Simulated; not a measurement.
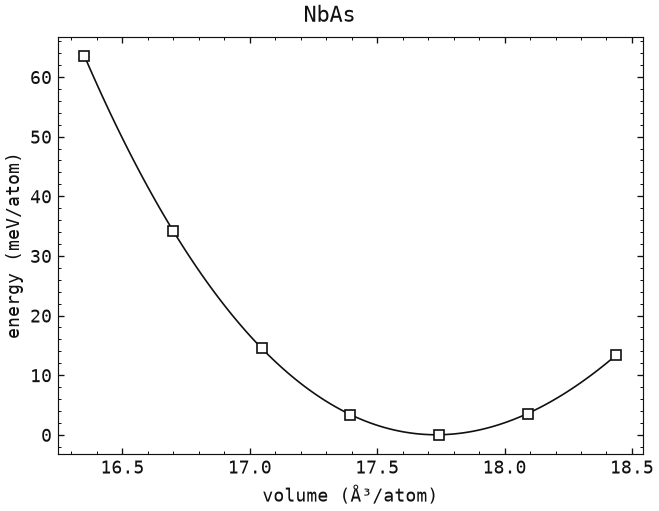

Figure. Energy against volume for NbAs, space group I4_1md (No. 109).

A third-order Birch–Murnaghan fit gives V0 = 17.73 Å³/atom, B0 = 163 GPa and B′ = 4.4. The energy is 63.52 meV/atom at volume 16.35 Å³/atom and 13.37 meV/atom at 18.44 Å³/atom; the lowest computed point is at volume 17.74 Å³/atom (0.00 meV/atom).

Computed with an electronic-structure code: all-electron LAPW DFT, no spin polarisation; energies at scaled volumes of the given cell, shape and fractions fixed, counted from the fit's minimum, third-order Birch-Murnaghan fit. Level: PBE.

k mesh 11×11×11; occupations Fermi–Dirac; smearing width 0.05 eV; potentials all electron LAPW, scalar relativistic; program settings basis error eV/atom 0.001.

Cell as given: a = 6.330 Å, b = 6.330 Å, c = 6.330 Å, α = 148.35°, β = 148.35°, γ = 45.36°; 4 atoms.

Limits of the calculation: the atomic fractions, and in a volume scan the shape, are frozen while scaling, which makes layered, chain and framework solids too stiff.

Cost: a run of the PBE equation of state behind this (4 atoms in its input) took 19 min of wall time on 2 threads of Arm Neoverse V1. The host was shared, so the time is rough. The program was a development build.
